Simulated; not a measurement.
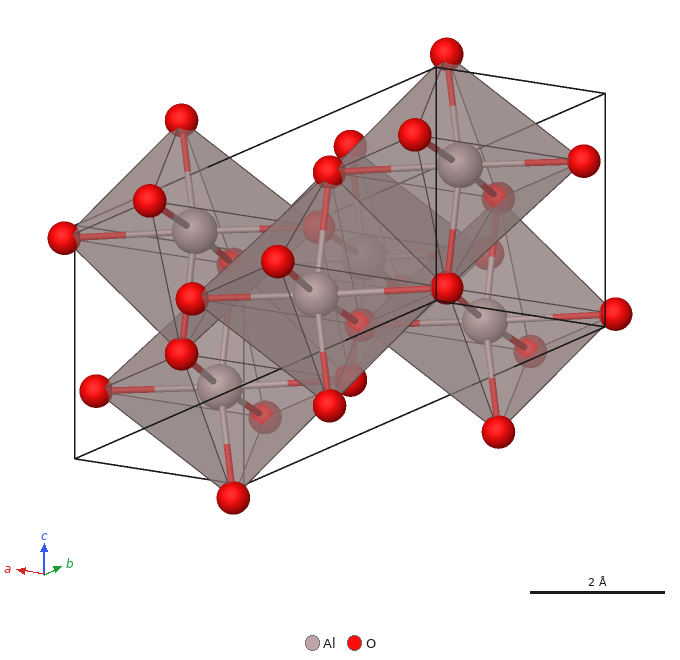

Fig. 1: The input geometry (polyhedral view of the cell 2 times as large as that of the calculation, set on its symmetry axes, seen at an oblique angle; polyhedra are completed across the faces of the cell).

# Single-point calculation of AlO$_{2}$

The run: single-point calculation of AlO$_{2}$ (6 atoms in the cell). Method and program: DFT PBE+D3(BJ), scalar-relativistic, plane waves, PAW, spin-polarised.

The structure derives from a Materials Project entry. Figures and captions count atoms from 1; the log counts them from 0 in places.

The program's output
```
Engine: dft, x86_64-unknown-linux-gnu
Pseudopotentials: kind: paw
Pseudopotential: Al, paw, valence charge 3, recommended cutoff 420 eV (normal), Al.paw
Pseudopotential: O, paw, valence charge 6, recommended cutoff 420 eV (normal), O.paw
Functional definition: PBE
  parameter kappa = 0.804
  parameter beta = 0.06672455060314922
  exchange = pbe_x(kappa = kappa, mu = beta*pi^2/3)
  correlation = pbe_c(beta = beta)
Crystal: 6 atoms, lattice volume = 57.029 Å³
Basis set: ecut = 420 eV, 1089 PW (Γ), exchange–correlation on 80×80×50 points (8 copies of the dense FFT grid, shifted against one another)
Bands: 22, of which v1, the nominal top of the filled ones, is band 15 counted from 1 (14 counted from 0)
Symmetry: 8 space group operations
Space group: Cmcm (ITA 63), of the structure as read, at distance tolerance 3.8e-5 Å
Magnetic group: BNS 63.457 (UNI 555), of the structure as read, at distance tolerance 3.8e-5 Å
k-points: 258 of 1440
Non-local potential: Al, projectors of the file, l = 0: 2, l = 1: 2, l = 2: 1
Non-local potential: O, projectors of the file, l = 0: 2, l = 1: 2, l = 2: 1
PAW form: soft (Blöchl's): semilocal exchange-correlation on the pseudo side does not see the compensation charge
PAW one-centre angular grid: Al, 110 points (default); XC on 64 Gauss nodes
PAW one-centre angular grid: O, 110 points (default); XC on 64 Gauss nodes
Initial density: superposition of atomic densities (chi_scale 0.1, normalization cell, long waves kept (reshape's long-wave potential 0.13 eV rms))
Starting moments: Σ|m| = 1.6 μB on 2 of 6 sites
Initial wavefunctions: pseudopotential atomic-orbital guess
Functional: x = pbe(κ = 0.804, μ = 0.2195149727645171), c = pbe(β = 0.06672455060314922)
SCF iter   1: F=—  HF=-3350.394217 eV  |F-HF|=—  |Δ(HF+E_count)|=         —  Δρ=6.76e-2 (↑5.85e-2 ↓6.76e-2)  dr2=8.20e0  dr2_m=1.77e-1  M=1.384 μB ∫|m|=1.417 μB  β_m=0.30  ethr=3.10e-3  ⟨swp⟩=5.5  Hψ=56543  notcnv=0
preconditioner: auto → Kerker (q_TF=auto, 2.451 Å⁻¹)  [metal: Δε(μ)=0.003 eV  Ē_g=17.242 eV  σ=0.150 eV  W_gap=0.01  n_scr=14 (ndim 8)  ℏωp=26.9 eV  f_vac=0.000  D(μ)=3.42/eV (n_scr^D=38)]
spin=Collinear: Kerker preconditioning applied to the charge; magnetization (m = ρ↑ − ρ↓) channel mixes plain (no charge-response kernel on spin).
SCF iter   2: F=—  HF=-3349.004843 eV  |F-HF|=—  |Δ(HF+E_count)|=    1.39e0  Δρ=4.00e-2 (↑3.27e-2 ↓4.00e-2)  dr2=2.93e0  dr2_m=1.24e-1  M=1.535 μB ∫|m|=1.565 μB  β_m=1.00  ethr=3.10e-3  ⟨swp⟩=2.0  Hψ=25235  notcnv=0  defer=1099
spin-set hold released at iteration 2 (site moments show no strong build): the magnetisation degrees of freedom join the quasi-Newton model from the next iteration; the mixer history was kept
SCF iter   3: F=—  HF=-3348.416888 eV  |F-HF|=—  |Δ(HF+E_count)|=   5.88e-1  Δρ=1.84e-2 (↑1.72e-2 ↓1.84e-2)  dr2=5.61e-1  dr2_m=1.89e-2  M=1.710 μB ∫|m|=1.746 μB  β_m=0.30  ethr=3.10e-3  ⟨swp⟩=2.4  Hψ=22944  notcnv=0  defer=1105
SCF iter   4: F=—  HF=-3348.268694 eV  |F-HF|=—  |Δ(HF+E_count)|=   1.48e-1  Δρ=1.02e-2 (↑8.69e-3 ↓1.02e-2)  dr2=2.01e-1  dr2_m=2.86e-2  M=1.822 μB ∫|m|=1.871 μB  β_m=0.65  ethr=1.87e-3  ⟨swp⟩=2.4  Hψ=19649  notcnv=0  defer=1112
SCF iter   5: F=—  HF=-3348.320706 eV  |F-HF|=—  |Δ(HF+E_count)|=   5.20e-2  Δρ=6.58e-3 (↑4.28e-3 ↓6.58e-3)  dr2=4.98e-2  dr2_m=9.38e-3  M=1.868 μB ∫|m|=1.921 μB  β_m=0.77  ethr=6.71e-4  ⟨swp⟩=2.7  Hψ=16501  notcnv=0  defer=1112
SCF iter   6: F=—  HF=-3348.324495 eV  |F-HF|=—  |Δ(HF+E_count)|=   3.79e-3  Δρ=2.47e-3 (↑2.47e-3 ↓2.19e-3)  dr2=1.34e-2  dr2_m=1.50e-3  M=1.869 μB ∫|m|=1.924 μB  β_m=0.87  ethr=1.66e-4  ⟨swp⟩=2.7  Hψ=22270  notcnv=0  defer=1100
SCF iter   7: F=—  HF=-3348.324228 eV  |F-HF|=—  |Δ(HF+E_count)|=   2.67e-4  Δρ=1.12e-3 (↑6.42e-4 ↓1.12e-3)  dr2=2.78e-3  dr2_m=1.51e-4  M=1.859 μB ∫|m|=1.913 μB  β_m=0.94  ethr=4.46e-5  ⟨swp⟩=2.3  Hψ=17338  notcnv=0  defer=1100
SCF iter   8: F=—  HF=-3348.323979 eV  |F-HF|=—  |Δ(HF+E_count)|=   2.49e-4  Δρ=2.04e-4 (↑2.04e-4 ↓2.03e-4)  dr2=8.54e-5  dr2_m=8.28e-6  M=1.853 μB ∫|m|=1.906 μB  β_m=0.97  ethr=9.28e-6  ⟨swp⟩=2.2  Hψ=17550  notcnv=0  defer=1085
SCF iter   9: F=—  HF=-3348.324006 eV  |F-HF|=—  |Δ(HF+E_count)|=   2.66e-5  Δρ=5.15e-5 (↑3.69e-5 ↓5.15e-5)  dr2=3.55e-6  dr2_m=3.12e-7  M=1.852 μB ∫|m|=1.904 μB  β_m=0.98  ethr=2.85e-7  ⟨swp⟩=2.5  Hψ=18335  notcnv=0  defer=1088
SCF iter  10: F=—  HF=-3348.324010 eV  |F-HF|=—  |Δ(HF+E_count)|=   4.08e-6  Δρ=1.14e-5 (↑1.14e-5 ↓1.12e-5)  dr2=3.36e-7  dr2_m=1.15e-8  M=1.852 μB ∫|m|=1.904 μB  β_m=0.99  ethr=1.18e-8  ⟨swp⟩=2.3  Hψ=17801  notcnv=0  defer=1088
SCF iter  11: F=-3348.324010 eV  HF=-3348.324010 eV  |F-HF|=2.19e-9  |Δ(HF+E_count)|=   3.25e-7  Δρ=2.85e-6 (↑2.82e-6 ↓2.85e-6)  dr2=1.68e-8  dr2_m=6.03e-10  M=1.852 μB ∫|m|=1.904 μB  ethr=3.33e-10  ⟨swp⟩=14.2  Hψ=85085  notcnv=0
SCF 1 converged in 11 iterations: F = -3348.324010 eV  dr2 = 1.68e-8
  greatest PAW one-centre occupation: 0.883 electrons in one spin orbital (limit 2), on the O atom at site 5 (counted from 0), in its partial waves of l = 0
```

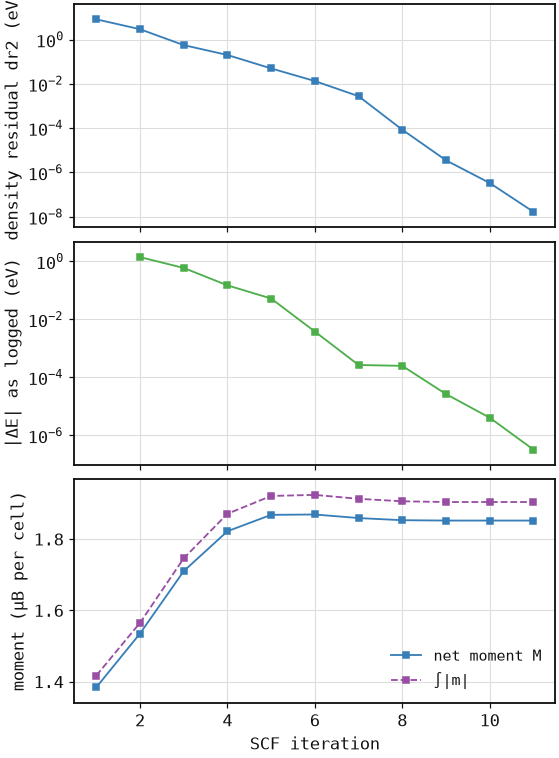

Fig. 2: Convergence of the self-consistent field: density residual dr2, size of the energy change and magnetic moment against the SCF iteration. The residual falls at every step. The net moment goes from 1.4 to 1.9 μB per cell.

```
SCF converged after 11 iterations
Magnetization: 1.8518 μB (15.9259 up, 14.0741 down)
Absolute magnetization: 1.9049 μB (∫|ρ↑−ρ↓|, with the PAW one-centre terms)
Spin contamination: 0.0086 ħ² per cell (⟨S²⟩ above its minimum at these occupations)
Per-site moments (μB) at R_I (Å): [(-0.0008114513827908759, 0.7672331559876331), (-0.0008114513827908798, 0.7672331559876331), (0.09056163303803542, 0.7672331559876331), (0.09056163303803545, 0.7672331559876331), (0.7241907170784325, 0.7730945197238649), (0.7241907170784325, 0.7730945197238649)]
Free energy (F): -3348.324010 eV
Harris-Foulkes:  -3348.324010 eV  (|F-HF|=2.19e-9)
Internal energy: -3348.312780 eV  (E = F + TS)
E sigma→0 (E₀):  -3348.318395 eV
Entropy (-TS):   -0.011231 eV (-1.872 meV/atom)
Fermi energy:    5.792362 eV
--- Per-component energies (eV) ---
  E_band       = -26.332174
  E_kinetic    = 756.432861
  E_local      = -1404.551373  (includes V_loc(G=0)·N_el)
  E_nonlocal   = 211.758625
  E_hartree    = 498.975424
  E_xc         = -376.731300
  E_vxc        = -437.404122  (∫ρ·V_xc dr)
  E_paw        = -1567.302649  (= ΣΔE_a)
  E_vpaw       = -150.526518  (= ΣTr[D̂ρ^β])
  E_aug_tail   = 0.009644  (compensation charges beyond the density's cutoff)
  E_ewald      = -1465.815160
  E_disp       = -1.088851  (pairwise vdW)
  E_smearing   = -0.011231  (= −TS)
  E_closure    = 0.000000  (closes the sum)
  Σ components = -3348.324010   (vs F -3348.324010, Δ=0.00e0)
--- Forces (eV/Å), atoms counted from 1 ---
  atom   1  Al     0.00000000    -0.00531752     0.00000000
  atom   2  Al     0.00000000     0.00531752     0.00000000
  atom   3  O      0.00000000     0.00209701     0.00000000
  atom   4  O      0.00000000    -0.00209701     0.00000000
  atom   5  O      0.00000000    -0.01580900     0.00000000
  atom   6  O      0.00000000     0.01580900     0.00000000
  max |Σ_I F_I| component: 0.00e0 eV/Å
--- Stress (GPa, compression-positive) ---
       -0.063522       0.000000       0.000000
        0.000000       0.012268       0.000000
        0.000000       0.000000      -0.000263
  P = ⅓ Tr σ = -0.0172 GPa (-0.172 kbar)
--- Band table (eV; the first three rows and the last of 516) ---
  k-point 0 ↑: bands = ["-13.7594", "-11.9408", "-11.2735", "-10.5490", "-0.2067", "1.1294", "1.6853", "2.4469", "2.7150", "3.1033", "3.5485", "3.8451", "4.3678", "5.4332", "5.5113", "5.5325", "11.9904", "14.6322", "15.9790", "17.0724", "18.9446", "19.5243"]
  k-point 1 ↑: bands = ["-13.6987", "-11.9115", "-11.2994", "-10.6251", "-0.1655", "0.8991", "1.4466", "2.7675", "2.7995", "3.1310", "3.6451", "3.9464", "4.3405", "5.2777", "5.4485", "5.4784", "12.1975", "14.7810", "15.9022", "16.9398", "18.8520", "19.5505"]
  k-point 2 ↑: bands = ["-13.5204", "-11.8274", "-11.3970", "-10.8198", "-0.1527", "0.7037", "0.9429", "2.9208", "3.2117", "3.4562", "3.6822", "4.1839", "4.2634", "4.9920", "5.2126", "5.3808", "12.7368", "15.1719", "15.7147", "16.5383", "18.7182", "19.6518"]
  k-point 257 ↓: bands = ["-11.8523", "-11.8523", "-10.6250", "-10.6250", "0.6612", "0.6612", "2.9092", "2.9092", "3.9158", "3.9158", "4.0348", "4.0348", "4.4802", "4.4802", "7.2329", "7.2329", "15.1894", "15.1894", "16.1855", "16.1855", "19.6890", "19.6890"]
--- Löwdin populations: 6 sites ---
  site symbol       q [e]    m [muB]
     0     Al      1.7042    -0.0250
     1     Al      1.7042    -0.0250
     2      O      6.7699     0.1047
     3      O      6.7699     0.1047
     4      O      6.4214     0.8461
     5      O      6.4214     0.8461
  spilling = 0.006972 (of n_electrons = 30.000000)
```

File populations.tsv
```
# site	symbol	l	j	q_up	q_dn
# orbitals = lowdin
# n_electrons = 30.000000
# spilling = 0.006972
0	Al	0_3S	-	0.241976	0.250589
0	Al	1_3P	-	0.597625	0.613973
1	Al	0_3S	-	0.241976	0.250589
1	Al	1_3P	-	0.597625	0.613973
2	O	0_2S	-	0.818225	0.816419
2	O	1_2P	-	2.619072	2.516146
3	O	0_2S	-	0.818225	0.816419
3	O	1_2P	-	2.619072	2.516146
4	O	0_2S	-	0.879853	0.853632
4	O	1_2P	-	2.753915	1.933995
5	O	0_2S	-	0.879853	0.853632
5	O	1_2P	-	2.753915	1.933995
```

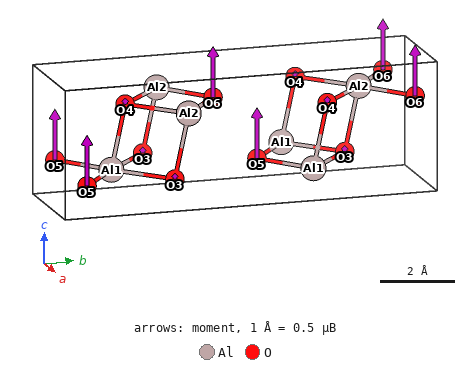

Fig. 3: Magnetic moments of the sites as pink arrows (ball-and-stick view of the cell 2 times as large as that of the calculation, set on its symmetry axes, seen slightly off an axis; atoms are numbered from 1 in the order of the input); small moments hardly show. The run is collinear, so the axis drawn is arbitrary. Site moments: O5, O6 (0.72 μB); O3, O4 (0.09 μB). They are counted near the atoms and needn't add up to the moment of the cell.

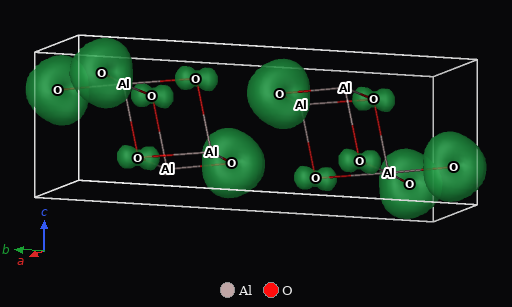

Fig. 4: Isosurfaces of the magnetisation density (up minus down) at +0.1 (green) and −0.1 e/Å³ (red), seen at an oblique angle. Sticks mark near contacts. The outline is the cell set on symmetry axes. The cell of the calculation (6 atoms) carries 1.9 μB net. Only one sign reaches the isovalue. The plotted fields are those of the smooth pseudo-waves, so they aren't physical inside the PAW spheres.

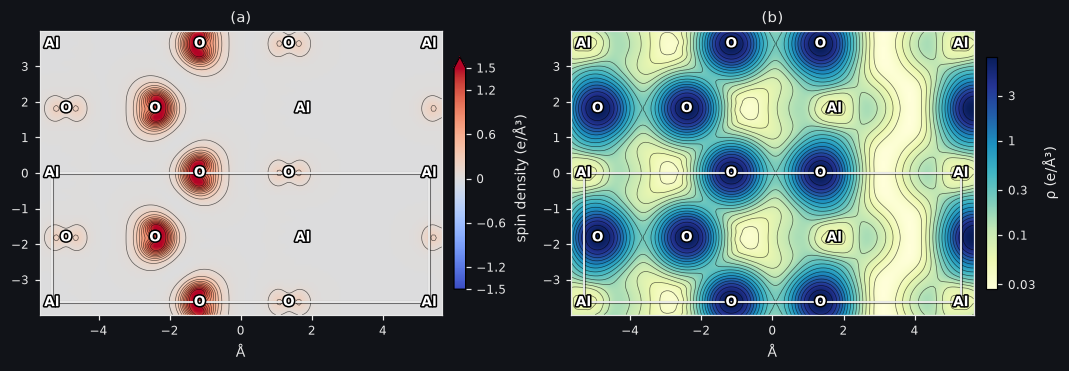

Fig. 5: (a) spin density; (b) valence pseudo-density on the (100) plane of the conventional cell. Al–O (1.86 Å): ρ at the midpoint is about 0.64 e/Å³. Away from the nuclei the density in this plane falls to 0.03 e/Å³ at its lowest. The cell of the calculation (6 atoms) carries 1.9 μB net.

This output came from the following input.

Input
```yaml
crystal:
  lattice:
    - [1.4782141279, -5.3062068922, 0.0]
    - [1.4782141279, 5.3062068922, 0.0]
    - [0.0, 0.0, 3.6353360568]
  atoms:
    - { symbol: Al, position: [0.3323727374, 0.6676272626, 0.25] }
    - { symbol: Al, position: [0.6676272626, 0.3323727374, 0.75] }
    - { symbol: O, position: [0.7047888588, 0.2952111412, 0.25] }
    - { symbol: O, position: [0.2952111412, 0.7047888588, 0.75] }
    - { symbol: O, position: [0.9409365801, 0.0590634199, 0.25], spin: 0.8 }
    - { symbol: O, position: [0.0590634199, 0.9409365801, 0.75], spin: 0.8 }
basis:
  ecutwfc: 420
kpoints:
  mp_grid: { grid: [12, 12, 10] }
hamiltonian:
  xc: pbe
  dispersion: d3bj
scf:
  occupations: { method: gaussian, width: 0.15 }
output:
  forces: true
  stress: true
  eigenvalues: true
  populations: true
  write_density: true
  write_potential: true
  elf: true
  volumetric_format: npy
magnetization:
  spin_polarized: true
```

Command:
```bash
dft run input.yaml --threads 2 --pin off --max-ram 5120MiB --backend cpu --events-out ev --progress --plain --runs-dir out
```

Results in brief

| quantity | value |
| --- | --- |
| outcome | converged |
| space group (tolerance 0.01 Å) | Cmcm (63) |
| electrons treated | 30 |
| free energy | −3348.3240 eV |
| Fermi energy | 5.792 eV |
| gap on the k-point mesh | none (metallic) |
| net moment of the cell | 1.85 μB |
| integrated absolute moment | 1.90 μB |
| pressure | −0.02 GPa |
| largest force (length of the vector) | 0.016 eV/Å |
| hardware | 2 threads of Intel Xeon @ 2.50GHz (Skylake/Cascade Lake), 192 GiB of memory available, shared host |
| wall time | 47 s (CPU time 88 s) |
| peak memory | 0.75 GiB |
